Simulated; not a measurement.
**BC24 (slab): density, localisation and related maps**

Input

```
crystal:
  lattice:
    - [4.9312517595, 0.0, 0.0]
    - [-2.4656258798, 4.2683435428, 0.0]
    - [0.0, 0.0, 25.7842703282]
  atoms:
    - { symbol: C, position: [0.3333498312, 0.1666996623, 0.3296583495] }
    - { symbol: C, position: [0.3333498311, 0.6666996623, 0.3296583495] }
    - { symbol: C, position: [0.8333498312, 0.1666996623, 0.3296583495] }
    - { symbol: C, position: [0.8333498311, 0.6666996623, 0.3296583495] }
    - { symbol: C, position: [0.6666501688, 0.3333003377, 0.3296583495] }
    - { symbol: C, position: [0.6666501688, 0.8333003377, 0.3296583495] }
    - { symbol: C, position: [0.1666501688, 0.3333003377, 0.3296583495] }
    - { symbol: C, position: [0.1666501688, 0.8333003377, 0.3296583495] }
    - { symbol: C, position: [0.5833498311, 0.1666996623, 0.4612166648] }
    - { symbol: C, position: [0.5833498311, 0.6666996623, 0.4612166648] }
    - { symbol: C, position: [0.0833498312, 0.1666996623, 0.4612166648] }
    - { symbol: C, position: [0.0833498311, 0.6666996623, 0.4612166648] }
    - { symbol: C, position: [0.9166501688, 0.3333003377, 0.4612166648] }
    - { symbol: C, position: [0.9166501688, 0.8333003377, 0.4612166648] }
    - { symbol: C, position: [0.4166501688, 0.3333003377, 0.4612166648] }
    - { symbol: C, position: [0.4166501688, 0.8333003377, 0.4612166648] }
    - { symbol: C, position: [0.8333498312, 0.1666996623, 0.59277498] }
    - { symbol: C, position: [0.8333498311, 0.6666996623, 0.59277498] }
    - { symbol: C, position: [0.3333498312, 0.1666996623, 0.59277498] }
    - { symbol: C, position: [0.3333498311, 0.6666996623, 0.59277498] }
    - { symbol: C, position: [0.1666501688, 0.3333003377, 0.59277498] }
    - { symbol: C, position: [0.1666501688, 0.8333003377, 0.59277498] }
    - { symbol: C, position: [0.6666501688, 0.3333003377, 0.59277498] }
    - { symbol: C, position: [0.6666501688, 0.8333003377, 0.59277498] }
    - { symbol: B, position: [0.5162672472, 0.7581999023, 0.6501743162], spin: 1.0 }
basis:
  ecutwfc: 420
kpoints:
  mp_grid: { grid: [6, 6, 1] }
hamiltonian:
  xc: pbe
  dispersion: d3bj
scf:
  occupations: { method: gaussian, width: 0.05 }
output:
  forces: true
  eigenvalues: true
  populations: true
  write_density: true
  write_potential: true
  elf: true
  volumetric_format: npy
magnetization:
  spin_polarized: true
relax:
  adjacent_minimum: "off"
  f_tol: 0.02
  max_steps: 70
  constraints: [{ sites: [0, 1, 2, 3, 4, 5, 6, 7] }]
efield:
  axis: 3
  dipole_correction: true
  ramp_width: 0.04
```

Launched as:

```sh
dft run input.yaml --threads 4 --pin off --max-ram 10240MiB --backend cpu --events-out ev --progress --plain --runs-dir out
```

The fields are those of the run's last geometry, not of the input's.

The program warned that a starting moment wasn't kept; spin-polarised, but the moments vanished.

These are results of DFT PBE+D3(BJ), scalar-relativistic, plane waves, PAW, not measurements.

In a PAW calculation such maps are meaningful between the atoms, not at the nuclei.

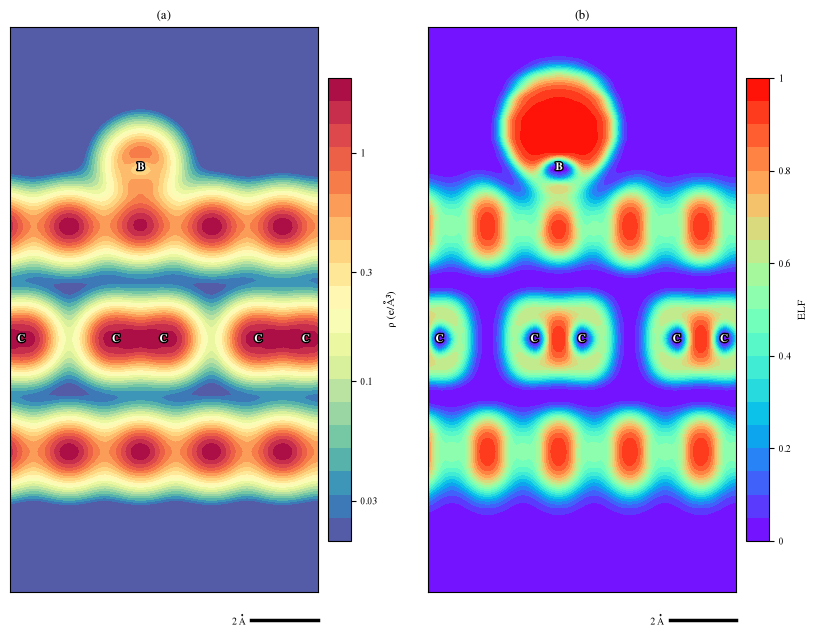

Figure 1. (a) valence charge density (pseudo); (b) electron localisation function on the (110) plane of the calculation cell, a cut from vacuum to vacuum.

Question: What does the map show?

Answer:
- The section cuts through C and B sites.
- Atoms just off the plane (C, 0.6 Å away) can leave unmarked features too.
- C–C (1.42 Å): the density is about 2 e/Å³ at the midpoint; the ELF peaks at about 0.95 between the atoms.
- The density dies away to nearly zero in the vacuum.

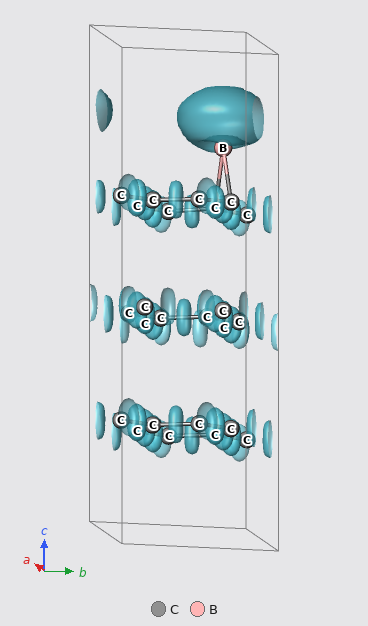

Figure 2. Isosurface of the ELF at 0.85 (cyan), seen at an oblique angle. Core shells and regions of very low density are left out. Sticks mark near contacts.

Question: Describe the localisation domains.

Answer: The ELF exceeds this value in 36 regions between bonded C–C atoms and one lobe on B, pointing away from the bonds (lone pairs), counted in one cell of 25 atoms. Counts are for one cell; the picture repeats the cell along the surface. Profiles from the grid: C–C (1.41 Å): the ELF peaks at about 0.95 between the atoms. B–C (1.87 Å): the ELF peaks at about 0.75 between the atoms.

Question: Does the calculation give a band gap?

Answer: It has no gap at the Fermi level in this calculation.

Timing: the PBE+D3(BJ) relaxation behind this (25 atoms in its input) took 15 min (wall time) on 4 threads of Arm Neoverse V1, with a peak memory of 2 GiB. The host was shared, so the time is rough. The program was a development build.
